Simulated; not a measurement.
## Electronic structure of Hf5Si6SnO24 (cell with a defect) in real space

The calculation's input:

```
crystal:
  lattice:
    - [-6.6449050358, 0.0, 0.0]
    - [0.0, 6.6449050358, 0.0]
    - [3.3224525179, -3.3224525179, -9.0224221558]
  atoms:
    - { symbol: Sn, position: [0.0, 0.0, 0.0] }
    - { symbol: Hf, position: [0.3333333333, 0.3333333333, 0.6666666667] }
    - { symbol: Hf, position: [0.6666666667, 0.6666666667, 0.3333333333] }
    - { symbol: Hf, position: [0.25, 0.75, 0.5] }
    - { symbol: Hf, position: [0.5833333333, 0.0833333333, 0.1666666667] }
    - { symbol: Hf, position: [0.9166666667, 0.4166666667, 0.8333333333] }
    - { symbol: Si, position: [0.75, 0.25, 0.5] }
    - { symbol: Si, position: [0.0833333333, 0.5833333333, 0.1666666667] }
    - { symbol: Si, position: [0.4166666667, 0.9166666667, 0.8333333333] }
    - { symbol: Si, position: [0.8333333333, 0.8333333333, 0.6666666667] }
    - { symbol: Si, position: [0.1666666667, 0.1666666667, 0.3333333333] }
    - { symbol: Si, position: [0.5, 0.5, 1.0] }
    - { symbol: O, position: [0.8936870261, 0.7094779486, 0.7873740523] }
    - { symbol: O, position: [0.2270203595, 0.042811282, 0.4540407189] }
    - { symbol: O, position: [0.5603536928, 0.3761446153, 0.1207073856] }
    - { symbol: O, position: [0.6261446153, 0.3103536928, 0.6207073856] }
    - { symbol: O, position: [0.9594779486, 0.6436870261, 0.2873740523] }
    - { symbol: O, position: [0.292811282, 0.9770203595, 0.9540407189] }
    - { symbol: O, position: [0.9945627703, 0.3103536928, 0.6207073856] }
    - { symbol: O, position: [0.3278961036, 0.6436870261, 0.2873740523] }
    - { symbol: O, position: [0.661229437, 0.9770203595, 0.9540407189] }
    - { symbol: O, position: [0.2270203595, 0.411229437, 0.4540407189] }
    - { symbol: O, position: [0.5603536928, 0.7445627703, 0.1207073856] }
    - { symbol: O, position: [0.8936870261, 0.0778961036, 0.7873740523] }
    - { symbol: O, position: [0.957188718, 0.7729796405, 0.5459592811] }
    - { symbol: O, position: [0.2905220514, 0.1063129739, 0.2126259477] }
    - { symbol: O, position: [0.6238553847, 0.4396463072, 0.8792926144] }
    - { symbol: O, position: [0.6896463072, 0.3738553847, 0.3792926144] }
    - { symbol: O, position: [0.0229796405, 0.707188718, 0.0459592811] }
    - { symbol: O, position: [0.3563129739, 0.0405220514, 0.7126259477] }
    - { symbol: O, position: [0.6896463072, 0.0054372297, 0.3792926144] }
    - { symbol: O, position: [0.0229796405, 0.338770563, 0.0459592811] }
    - { symbol: O, position: [0.3563129739, 0.6721038964, 0.7126259477] }
    - { symbol: O, position: [0.9221038964, 0.1063129739, 0.2126259477] }
    - { symbol: O, position: [0.2554372297, 0.4396463072, 0.8792926144] }
    - { symbol: O, position: [0.588770563, 0.7729796405, 0.5459592811] }
  host:
    lattice:
      - [-3.3224525179, 3.3224525179, 3.0074740519]
      - [3.3224525179, -3.3224525179, 3.0074740519]
      - [3.3224525179, 3.3224525179, -3.0074740519]
    atoms:
      - { symbol: Hf, position: [0.0, 0.0, 0.0] }
      - { symbol: Hf, position: [0.75, 0.25, 0.5] }
      - { symbol: Si, position: [0.25, 0.75, 0.5] }
      - { symbol: Si, position: [0.5, 0.5, 0.0] }
      - { symbol: O, position: [0.1347298441, 0.3189389216, 0.8157909225] }
      - { symbol: O, position: [0.0689389216, 0.7531479991, 0.6842090775] }
      - { symbol: O, position: [0.0689389216, 0.3847298441, 0.3157909225] }
      - { symbol: O, position: [0.5031479991, 0.3189389216, 0.1842090775] }
      - { symbol: O, position: [0.6810610784, 0.4968520009, 0.8157909225] }
      - { symbol: O, position: [0.6152701559, 0.9310610784, 0.6842090775] }
      - { symbol: O, position: [0.2468520009, 0.9310610784, 0.3157909225] }
      - { symbol: O, position: [0.6810610784, 0.8652701559, 0.1842090775] }
basis:
  ecutwfc: 420
  xc_grid: 2
kpoints:
  mp_grid: { grid: [2, 2, 2], shift: [0.0, 0.0, 0.0] }
hamiltonian:
  xc: pbe
scf:
  occupations: { method: gaussian, width: 0.02 }
output:
  forces: true
  stress: false
  eigenvalues: true
  charged_corrections: { defect_position: [0.0, 0.0, 0.0] }
  write_density: true
  write_potential: true
  elf: true
  volumetric_format: npy
relax:
  adjacent_minimum: "off"
  f_tol: 0.03
  max_steps: 40
```

Run with:

```sh
dft run input.yaml --threads 8 --pin off --max-ram 16384MiB --backend cpu --events-out ev --progress --plain --runs-dir out
```

The fields are those of the relaxed geometry.

Computed with an electronic-structure code, DFT PBE, scalar-relativistic, plane waves, PAW.

Core electrons are frozen (PAW), and the valence fields are smoothed inside the atomic spheres.

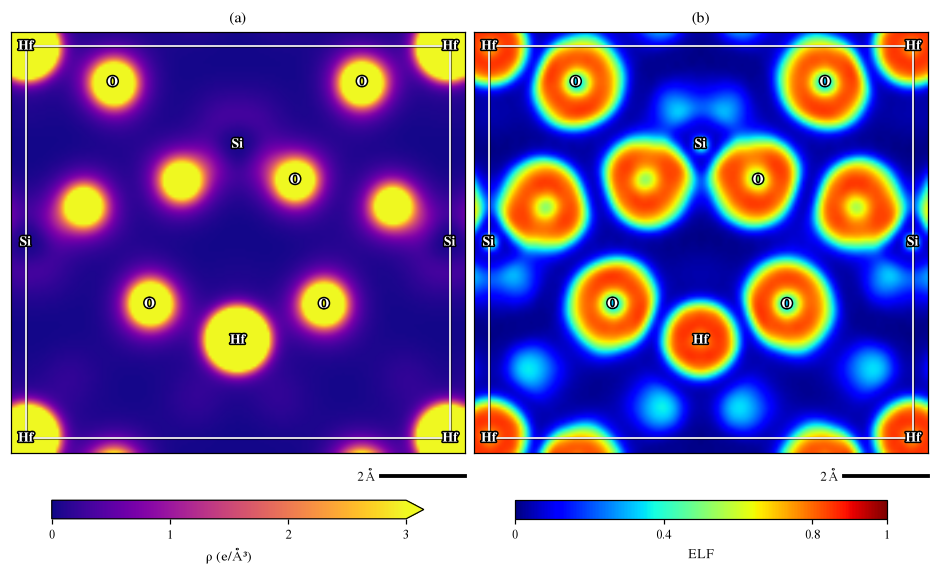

Figure 1. (a) valence charge density (pseudo); (b) ELF on the (110) plane of the calculation cell.

Question: Describe what can be read from this map.

Answer: The section cuts through Hf, Si and O sites.
Atoms just off the plane (O, 0.3 Å away) can leave unmarked features too.
Si–O (1.65 Å): the density is about 1.2 e/Å³ at the midpoint; the ELF peaks at about 0.85 between the atoms: a shared but strongly polarised pair.
Hf–O (2.26 Å): ρ is about 0.48 e/Å³ halfway; the ELF peaks at about 0.85 in the valence shell of O, 0.6 Å from its nucleus, and drops to about 0.15 between the two atoms (no shared electron pair shows on this line).
Between the atoms the lowest density in this plane is 0.03 e/Å³.
The features right at Hf lie inside the PAW spheres, where the map follows smoothed inner orbitals and isn't to be read closely.

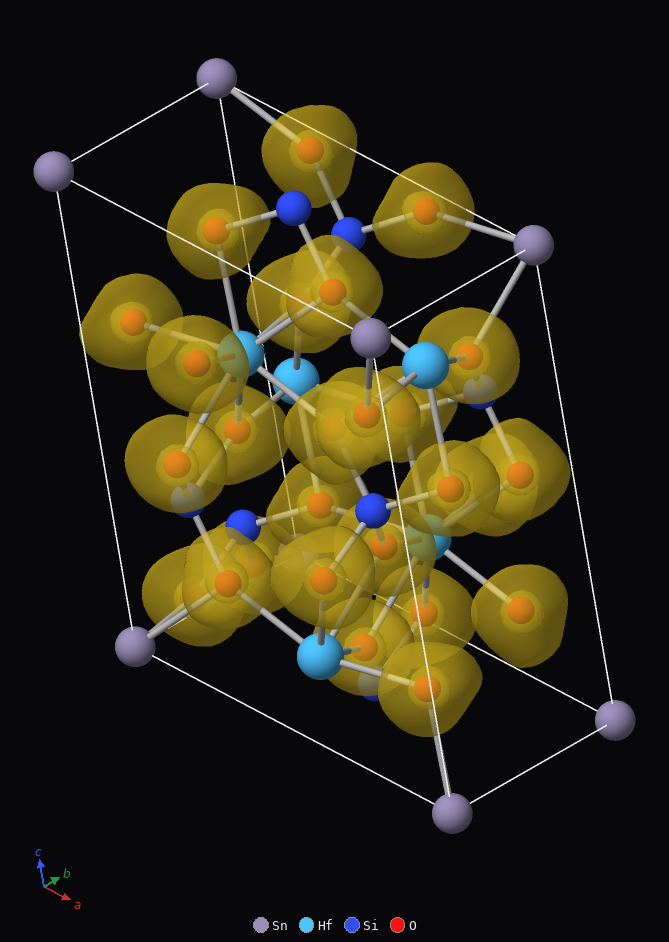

Figure 2. Isosurface of the ELF at 0.7 (yellow), seen slightly off an axis. Core shells and regions of very low density are left out. Sticks mark near contacts.

Question: Identify the bonds, lone pairs and shells in this picture.

Answer: The ELF exceeds this value in 24 regions on O in which the atom's valence shell and bonds are merged, counted in one cell of 36 atoms. Any copies at cell faces, edges or corners count once.


Si–O (1.64 Å): the ELF peaks at about 0.85 between the atoms, as expected for a shared but strongly polarised pair. Hf–O (2.13 Å): the ELF peaks at about 0.85 in the valence shell of O, 0.6 Å from its nucleus, and drops to about 0.15 between the two atoms; no localised pair shows between them.

Question: Does the calculation make it a metal, or give it a gap?

Answer: It is gapped, with a Kohn–Sham gap of 3.0 eV on the k-point mesh (the band edges may lie off the mesh, which would make the gap smaller).

The PBE relaxation behind this (36 atoms in its input) took 15 s (wall time) on 8 threads of Arm Neoverse V2, with a peak memory of 1.6 GiB. The machine was shared with other jobs. The program was a development build.
